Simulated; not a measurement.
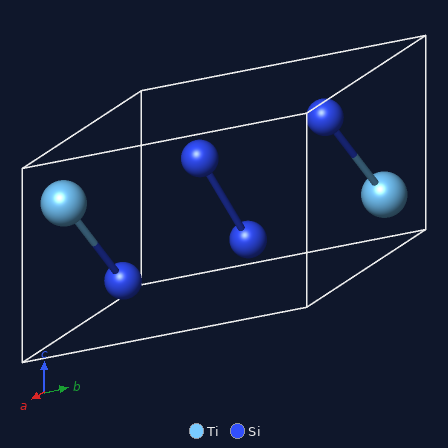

System: TiSi₂, space group Cmcm (No. 63). The picture shows the cell.

The given structure:
```
CELL_PARAMETERS angstrom
1.75852 -6.67412 0.00000
1.75852 6.67412 0.00000
0.00000 0.00000 3.55562
ATOMIC_POSITIONS crystal
Ti 0.89752 0.10248 0.75000
Ti 0.10248 0.89752 0.25000
Si 0.55999 0.44001 0.75000
Si 0.44001 0.55999 0.25000
Si 0.24972 0.75028 0.75000
Si 0.75028 0.24972 0.25000
```

How it was computed, with an electronic-structure code: homogeneous strain of a crystal along one Voigt pattern with engineering shear, fractional coordinates fixed, by plane-wave density functional theory with PAW datasets, free energies less that of the undisturbed cell, pressure positive in compression; scalar-relativistic. Level: PBEsol, no spin polarisation.

```json
{"setting": "wave cutoff", "value": "420 eV"}
{"setting": "k mesh", "value": "14×14×14"}
{"setting": "occupations", "value": "Gaussian"}
{"setting": "smearing width", "value": "0.15 eV"}
{"setting": "k shift", "value": "(0, 0, 0) (mesh steps)"}
{"setting": "start", "value": "relaxed"}
{"setting": "strain pattern", "value": "(0, 1, 0, 0, 0, 0) (xx yy zz yz xz xy with engineering shear)"}
```

What does the calculation give for the energy change, tensile stress summed over the strain pattern and pressure against strain? The strain takes the values −0.060, −0.030, 0.000, 0.015, 0.045, 0.060.

The energy rises on both sides of the starting structure, which is therefore the lowest of these points. The energy change is 47.76 meV/atom at strain −0.060 and 35.29 meV/atom at 0.060; the lowest computed point is at strain 0.000 (0.00 meV/atom), and no other minimum shows among the points. The tensile stress summed over the strain pattern rises from −19.8 GPa at strain −0.060 to 12.6 GPa at 0.060, and changes sign near 0.000. The pressure falls from 9.7 GPa at strain −0.060 to −6.3 GPa at 0.060, and changes sign near 0.000.

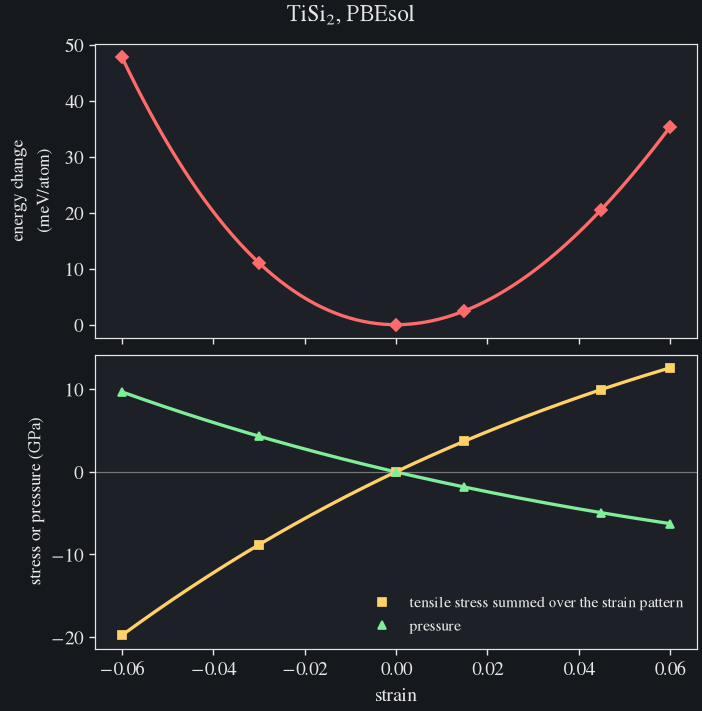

Run times: 6 of the runs behind this (PBEsol single point; inputs of 6 atoms) needed 33 to 46 s of wall time each (median 35 s), on one thread of Intel Xeon Platinum 8488C (Sapphire Rapids). Launch command: `dft run input.yaml --threads 1 --pin off --max-ram 2560MiB --backend cpu --events-out ev --progress --plain --runs-dir out`. The hosts were shared, so the times are rough. The program was a development build.
